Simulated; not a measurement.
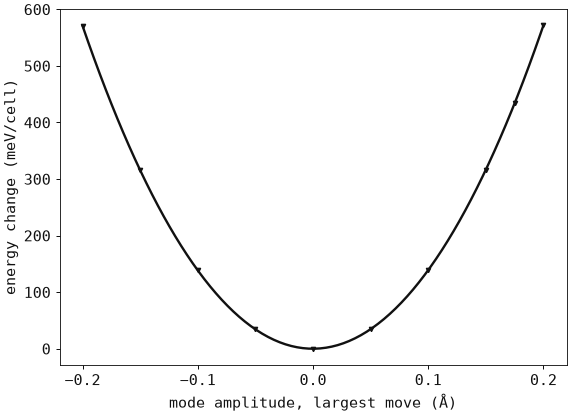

How it was computed, with an electronic-structure code: a normal mode of the cell frozen into a crystal at growing amplitude, by plane-wave density functional theory with PAW datasets, free energies less that of the undisturbed cell; scalar-relativistic. Level: PBE with D3(BJ), no spin polarisation.

```tsv
setting	value
wave cutoff	420 eV
k mesh	6×8×4
occupations	Gaussian
smearing width	0.05 eV
k shift	(0, 0, 0) (mesh steps)
start	relaxed
```

Starting cell:
```yaml
crystal:
  lattice:
    - [5.05473, 0.00000, 0.02462]
    - [0.00000, 3.58012, 0.00000]
    - [-1.14368, 0.00000, 8.82536]
  atoms:
    - { symbol: Hf, position: [0.28384, 0.75000, 0.65642] }
    - { symbol: Hf, position: [0.71616, 0.25000, 0.34358] }
    - { symbol: S, position: [0.88155, 0.75000, 0.16600] }
    - { symbol: S, position: [0.11845, 0.25000, 0.83400] }
    - { symbol: S, position: [0.23788, 0.25000, 0.44535] }
    - { symbol: S, position: [0.76212, 0.75000, 0.55465] }
    - { symbol: S, position: [0.53216, 0.25000, 0.82989] }
    - { symbol: S, position: [0.46784, 0.75000, 0.17011] }
```

Displacement pattern for amplitude 1 (x, y, z for each atom, in the order of the cell):
```csv
atom,x,y,z
Hf1,0.07,0.00,0.00
Hf2,-0.07,0.00,0.00
S3,0.02,0.00,-0.06
S4,-0.02,0.00,0.06
S5,1.00,0.00,0.00
S6,-1.00,0.00,0.00
S7,-0.01,0.00,-0.07
S8,0.01,0.00,0.07
```

**Figure.** Energy change against mode amplitude for HfS₃, space group P2_1/m (No. 11).

The energy rises on both sides of the starting structure, which is therefore the lowest of these points. The energy change is 570.8 meV/cell at mode amplitude −0.200 Å and 572.0 meV/cell at 0.200 Å; the lowest computed point is at mode amplitude 0.000 Å (0.0 meV/cell). The harmonic force constant k (E = k x²/2 near the start) is 27.5 eV/Å². The phonon wavenumber is 335 cm⁻¹.

Cost: 10 of the runs behind this (PBE+D3(BJ) single point; inputs of 8 atoms) took 15 to 23 s of wall time each (median 19 s), on 2 threads of Intel Xeon Platinum 8375C (Ice Lake). Launch command: `dft run input.yaml --threads 2 --pin off --max-ram 5120MiB --backend cpu --events-out ev --progress --plain --runs-dir out`. The hosts were shared with other jobs. The program was a development build.
